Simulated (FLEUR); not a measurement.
**Energy of P along an even scaling of the cell**

System: P (Cmce, 4 atoms in the cell).
Method: Kohn-Sham DFT of a periodic cell, Xalpha, all-electron, no spin polarisation (FLEUR MaX-R8.1 (patched build s14)).

The 5 runs differ only in the geometry, by an even scaling of the cell at fixed fractional positions. The structure derives from a Materials Project entry.

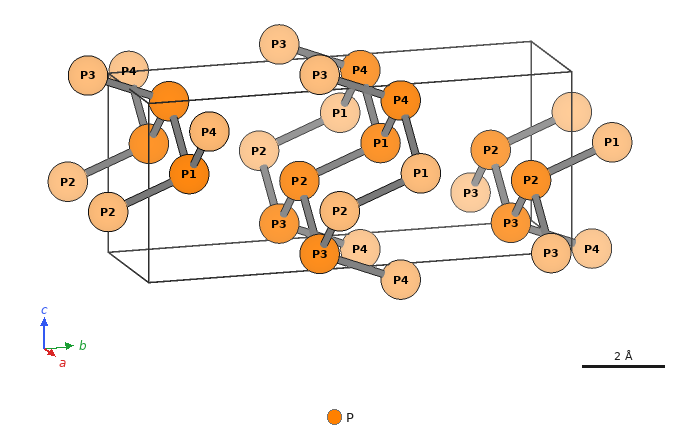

Figure 1. The structure of run 3 (ball-and-stick view of the cell 2 times as large as that of the calculation, set on its symmetry axes, seen slightly off an axis; neighbours outside the cell are drawn fainter; atoms are numbered from 1 in the order of the input).

## Input of run 3
```
<?xml version="1.0" encoding="UTF-8" standalone="no"?>
<fleurInput fleurInputVersion="0.39">
   <comment>
      P                                                                                                   
   </comment>
   <calculationSetup>
      <cutoffs Kmax="4.44" Gmax="13.8" GmaxXC="13.8" numbands="0"/>
      <scfLoop itmax="60" minDistance="0.00001" maxIterBroyd="15" imix="Anderson" alpha="0.05" precondParam="0.0" spinf="2.0"/>
      <coreElectrons ctail="T" frcor="F" kcrel="0" coretail_lmax="0"/>
      <xcFunctional name="x-a" relativisticCorrections="F"/>
      <magnetism jspins="1"/>
      <soc l_soc="F" theta="0.0" phi="0.0" spav="F"/>
      <expertModes spex="0" secvar="F"/>
      <geometryOptimization l_f="F" forcealpha="1.0" forcemix="BFGS" epsdisp="0.00001" epsforce="0.00001"/>
      <ldaU l_linMix="F" mixParam="0.05" spinf="1.0"/>
   </calculationSetup>
   <cell>
      <bzIntegration valenceElectrons="44.0" mode="hist" fermiSmearingEnergy="0.00183747">
         <kPointListSelection listName="default-1"/>
         <!-- k-points included here -->
         <xi:include xmlns:xi="http://www.w3.org/2001/XInclude" href="kpts.xml"> </xi:include>
      </bzIntegration>
      <!-- symmetry operations included here -->
      <xi:include xmlns:xi="http://www.w3.org/2001/XInclude" href="sym.xml"> </xi:include>
      <bulkLattice scale="1.0000000000">
         <bravaisMatrix>
            <row-1>    3.1137832282417897   -10.3274245610460227     0.0000000000000000</row-1>
            <row-2>    3.1137832282417897    10.3274245610460227     0.0000000000000000</row-2>
            <row-3>    0.0000000000000000     0.0000000000000000     8.5862268750853339</row-3>
         </bravaisMatrix>
      </bulkLattice>
   </cell>
   <atomSpecies>
      <species name="Phosphorous (P)" element="P" atomicNumber="15">
         <mtSphere radius="1.87" gridPoints="639" logIncrement="0.018"/>
         <atomicCutoffs lmax="8" lnonsphr="6"/>
         <electronConfig flipSpins="F">
            <coreConfig>(1s1/2) (2s1/2)</coreConfig>
            <valenceConfig>(2p1/2) (2p3/2) (3s1/2) (3p1/2) (3p3/2)</valenceConfig>
            <stateOccupation state="(3p1/2)" spinUp="0.500000" spinDown="0.500000"/>
            <stateOccupation state="(3p3/2)" spinUp="1.000000" spinDown="1.000000"/>
         </electronConfig>
         <energyParameters s="3" p="3" d="3" f="4"/>
         <lo type="SCLO" l="1" n="2" eDeriv="0"/>
         <lo type="SCLO" l="0" n="3" eDeriv="2"/>
         <lo type="SCLO" l="2" n="3" eDeriv="2"/>
         <lo type="SCLO" l="3" n="4" eDeriv="2"/>
      </species>
   </atomSpecies>
   <atomGroups>
      <atomGroup species="Phosphorous (P)">
         <relPos label="                   1">-.0958568700 .0958568700 -.4111848300</relPos>
         <relPos label="                   2">.0958568700 -.0958568700 .4111848300</relPos>
         <relPos label="                   3">-.4041431300 .4041431300 .0888151700</relPos>
         <relPos label="                   4">.4041431300 -.4041431300 -.0888151700</relPos>
         <force calculate="T" relaxXYZ="TTT"/>
      </atomGroup>
   </atomGroups>
   <output dos="F" band="F" slice="F">
      <checks vchk="F" cdinf="F"/>
      <bandDOS minEnergy="-.5*Htr" maxEnergy="0.5*Htr" sigma="0.015" storeEVData="T"/>
      <vacuumDOS vacdos="F" integ="F" star="F" nstars="0" locx1="0.0" locy1="0.0" locx2="0.0" locy2="0.0" nstm="0" tworkf="0.0"/>
      <unfoldingBand unfoldBand="F" supercellX="1" supercellY="1" supercellZ="1"/>
      <plotting iplot="0" polar="F">
         <plot TwoD="T" vec1="  1.0  0.0  0.0" vec2="  0.0  1.0  0.0" vec3="  0.0  0.0  1.0" zero="  0.0  0.0  0.0" file="plot"/>
      </plotting>
      <chargeDensitySlicing numkpt="0" minEigenval="0.0" maxEigenval="0.0" nnne="0" pallst="F"/>
      <specialOutput eonly="F"/>
      <magneticCircularDichroism mcd="F" energyLo="-10.0" energyUp="0.0"/>
   </output>
  <!-- We include the file relax.xml here to enable relaxations (see documentation) -->
  <xi:include xmlns:xi="http://www.w3.org/2001/XInclude" href="relax.xml"> <xi:fallback/> </xi:include>
</fleurInput>
```

Command:
```bash
inpgen -f crystal.txt -profile fastHighL; fleur
```

Run 4 has the same physical settings and fractional positions; its lattice vectors (Å) are:
```
   1.669426   -5.536954    0.000000
   1.669426    5.536954    0.000000
   0.000000    0.000000    4.603427
```

## Results, with one run withheld

| run | volume per atom (Å³) | free energy per atom, from the lowest run given (meV) | gap on the mesh (eV) |
| --- | --- | --- | --- |
| 1 | 19.230 | 47.14 | 0.10 |
| 2 | 19.639 | 28.35 | 0.13 |
| 3 | 20.458 | 5.21 | 0.10 |
| 4 | 21.276 | ? | ? |
| 5 | 21.685 | 0.00 | 0.00 |

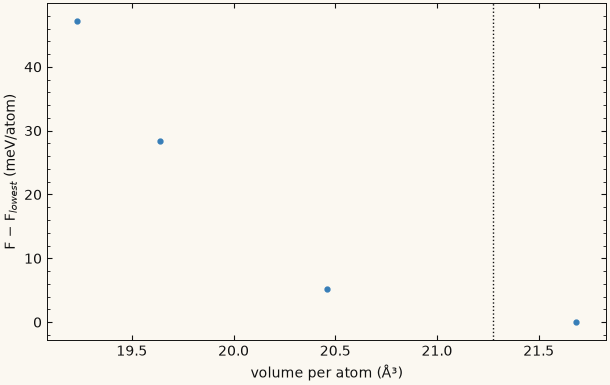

Figure 2. Free energy per atom of the runs given; the dotted line marks run 4.

What should run 4 give?

A quadratic polynomial in V^(−2/3) (the Birch–Murnaghan form), fitted to the 4 runs given, misses them by at most 0.03 meV per atom. With x = V^(−2/3) − 0.13475 Å⁻², it reads F = 10.192 + 5342.9 x + 5.9917e+05 x² (meV per atom). At run 4 it gives −1.72 meV per atom, and the run itself gives −1.66. The fit has its minimum at 21.263 Å³ per atom, where V d²F/dV² gives 68.1 GPa. Cell shape and fractional positions are held, so this is the stiffness under even scaling; the relaxed bulk modulus wasn't computed. The gap on the mesh lies between 0.00 eV (run 5) and 0.13 eV (run 2); run 4 has 0.04 eV. These are gaps of this functional on this mesh, which can miss the band edges; they aren't the measured gap.

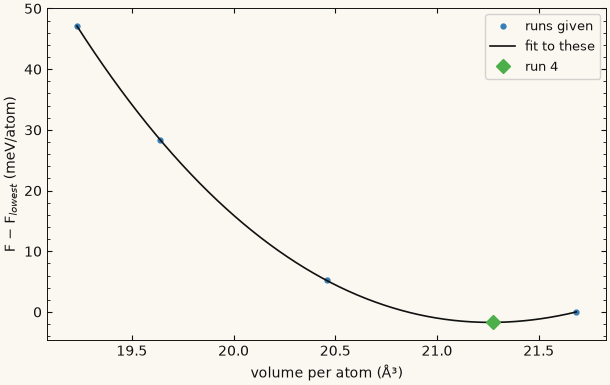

Figure 3. The fit and the withheld run.

## Output (run 4)
```
Welcome to FLEUR        (www.flapw.de)
      MaX-Release 8.1          (www.max-centre.eu)

 ========== k-point set info ==========
 Selected k-point list: default-1
 k-point list type: mesh
 8 x 8 x 6
 Number of k points: 84

 ------------Calculation Setup---------------------------
 Number of OMP-threads    :            1
 Number of basis functions:          980
 Approximate size of matrices (H+S) per k-point:         0.014 GB
 --------------------------------------------------------

 Iteration:     1   Distance:       6.78811984 me/bohr^3

 Iteration:     2   Distance:       6.38639717 me/bohr^3

 Iteration:     3   Distance:       1.89303743 me/bohr^3

 Iteration:     4   Distance:       0.72191215 me/bohr^3

 Iteration:     5   Distance:       0.46332755 me/bohr^3

 Iteration:     6   Distance:       0.12529174 me/bohr^3

 Iteration:     7   Distance:       0.11264298 me/bohr^3

 Iteration:     8   Distance:       0.01157490 me/bohr^3

 Iteration:     9   Distance:       0.00509667 me/bohr^3

 Iteration:    10   Distance:       0.00432017 me/bohr^3

 Iteration:    11   Distance:       0.00023656 me/bohr^3

 Iteration:    12   Distance:       0.00017279 me/bohr^3

 Iteration:    13   Distance:       0.00002277 me/bohr^3

 Iteration:    14   Distance:       0.00000161 me/bohr^3

 ********************************************************************
 Run finished successfully
 Stop message:
   all done
 ********************************************************************
```

Time and hardware: 5 timed runs behind this (Xalpha equation of state; inputs of 4 atoms) needed 3.1 to 3.9 min of wall time each (median 3.6 min), on one thread of AMD EPYC 7B13 (Zen 3). The hosts were shared with other jobs.
